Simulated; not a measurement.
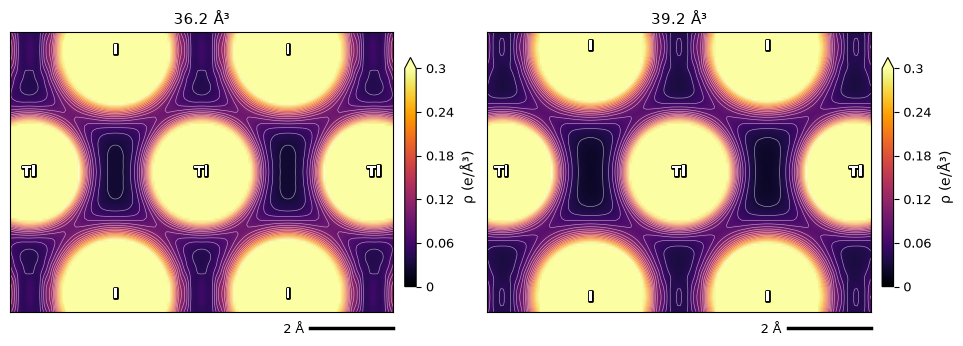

TlI. The valence charge density (pseudo) of cells scaled evenly to different volumes (given per atom above each panel), on the (011̄) plane of each (indices in the axes of the cell below), at one length scale and on one colour scale.

Method: Kohn-Sham DFT of a periodic cell, PBE0, built-in PAW.

The density is the valence pseudo-density of a PAW calculation; it isn't the true density close to the nuclei.

The largest cell:

```xyz
2
Lattice="4.2803 0.0000 0.0000 0.0000 4.2803 0.0000 0.0000 0.0000 4.2803" Properties=species:S:1:pos:R:3 pbc="T T T"
Tl    0.0000    0.0000    0.0000
I     2.1402    2.1402    2.1402
```

| volume (Å³/atom) | Tl–I contact in the plane (Å) | ρ at its midpoint (e/Å³) | pressure (GPa) | gap on the mesh (eV) | 
| --- | --- | --- | --- | --- |
| 36.25 | 3.611 | 0.097 | 1.5 | 2.78 | 
| 37.73 | 3.660 | ? | ? | ? | 
| 39.21 | 3.707 | 0.082 | −0.1 | 3.17 | 

### What values belong in the row with question marks?

Over the known rows ln ρ falls by 1.75 per Å of Tl–I distance (the line through the two), which gives 0.089 e/Å³ at 3.660 Å; the calculation gives 0.089 e/Å³. For the pressure, a straight line in volume between the neighbouring rows gives 0.7 GPa; the calculation gives 0.6. For the gap on the mesh, a straight line in volume between the neighbouring rows gives 2.97 eV; the calculation gives 2.99.

Timing: 3 timed runs behind this (PBE0 single point; inputs of 2 atoms) took 14 to 22 s of wall time each, on one NVIDIA H100 GPU, with 2 threads of AMD EPYC 7R13 (Zen 3). The hosts were shared, so the times are rough. The program was a development build.
